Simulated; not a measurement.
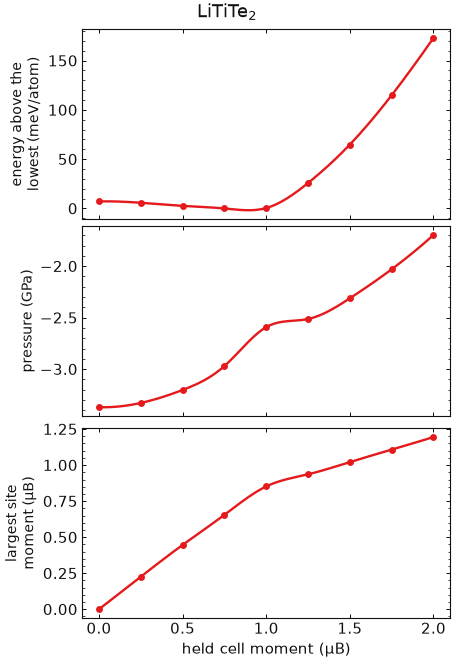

**Figure.** Energy above the lowest, pressure and largest site moment against held cell moment for LiTiTe₂, space group P-3m1 (No. 164).

The energy above the lowest is 7 meV/atom at held cell moment 0.00 μB and 173 meV/atom at 2.00 μB; the lowest computed point is at held cell moment 0.75 μB (0 meV/atom), in a single well. The pressure rises from −3.369 GPa at held cell moment 0.00 μB to −1.697 GPa at 2.00 μB. The largest site moment rises from 0.000 μB at held cell moment 0.00 μB to 1.195 μB at 2.00 μB.

Computed with an electronic-structure code: fixed-spin-moment curve at fixed atoms: the total collinear moment of the cell is held, energies count from the lowest point of the curve, pressure is positive in compression; plane-wave DFT of a periodic cell. Level: PBEsol, collinear spin.

- cell charge: 0 e
- exact exchange fraction: 0
- potentials: PAW default
- wave cutoff: 420 eV
- k mesh: 12x12x6
- occupation rule: Gaussian
- occupation width: 0.1 eV

The given structure:
```xyz
4
Lattice="4.0021 0.0000 0.0000 -2.0011 3.4660 0.0000 0.0000 0.0000 6.8785" Properties=species:S:1:pos:R:3 pbc="T T T"
Li    0.0000    0.0000    3.4393
Ti    0.0000    0.0000    0.0000
Te    0.0000    2.3106    1.6415
Te    2.0011    1.1553    5.2371
```

Caveats: one run started without moments.

Time and hardware: 9 timed runs behind this (PBEsol single point; inputs of 4 atoms) needed 15 to 32 s of wall time each (median 27 s), on one thread of Arm Neoverse V2. Launch command: `dft run input.yaml --threads 1 --pin off --max-ram 2560MiB --backend cpu --events-out ev --progress --plain --runs-dir out`. The hosts were shared with other jobs. The program was a development build.
